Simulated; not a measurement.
Given this structure:

```xyz
4
Lattice="4.1569 0.0000 0.0000 -2.0785 3.6000 0.0000 0.0000 0.0000 6.6892" Properties=species:S:1:pos:R:3 pbc="T T T"
Li    2.0785    1.2000    5.8677
Li    0.0000    2.4000    2.5231
Br    2.0785    1.2000    3.3299
Br    0.0000    2.4000    6.6745
```

Say what kind of structure these coordinates give.

Formula: LiBr. Its lattice is primitive hexagonal, its space group P6_3mc (No. 186). The structure is of the kind named wurtzite. Atoms per cell: 4 (2 Li, 2 Br). The polyhedra are LiBr4 tetrahedra; they share corners. About every Li there are four Br in a tetrahedral arrangement at 2.53 to 2.54 Å. Br bonds to four Li in a tetrahedral arrangement at 2.53 to 2.54 Å. The bonds build a three-dimensional framework.

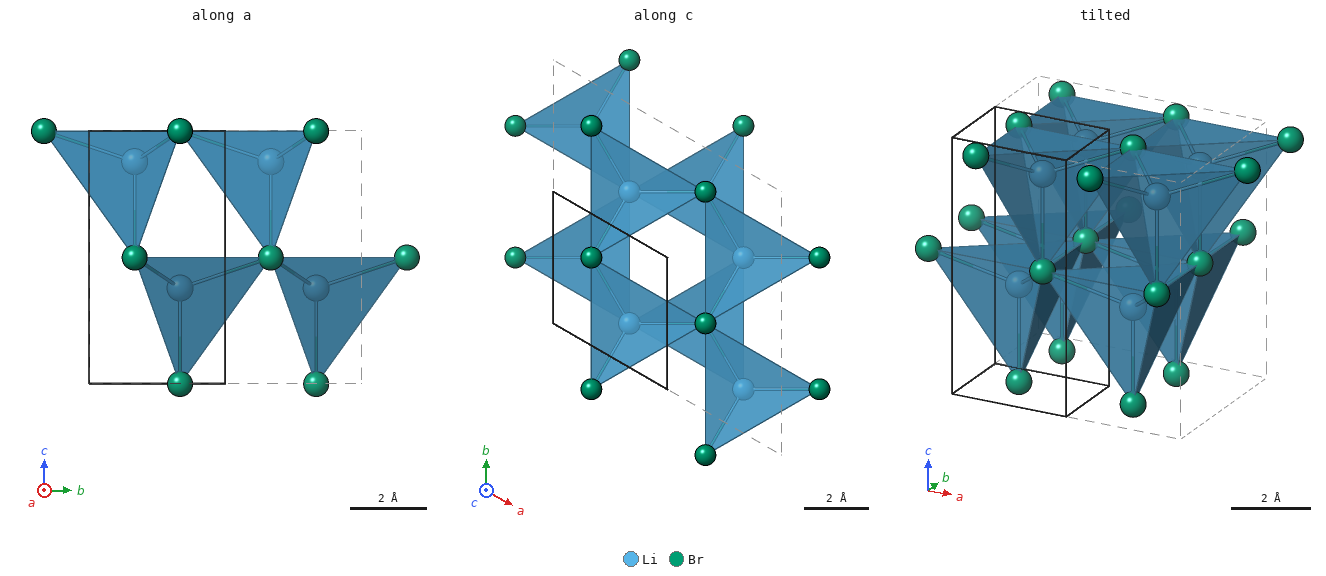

View along the a axis, along the c axis and slightly off an axis, drawn as a polyhedral model. Solid lines give the conventional unit cell, repeated here 2×2×1 times. Some neighbours outside the box are added.

Starting structure: a structure listed in the Materials Project. Earlier steps of the study may have refined or changed the cell and positions. It went into a calculation with the program.

Time and hardware: the run behind this (4 atoms in its input) took 2 min (wall time) on one NVIDIA H100 GPU, with 2 threads of AMD EPYC 7R13 (Zen 3). The host was shared with other jobs. The program was a development build.
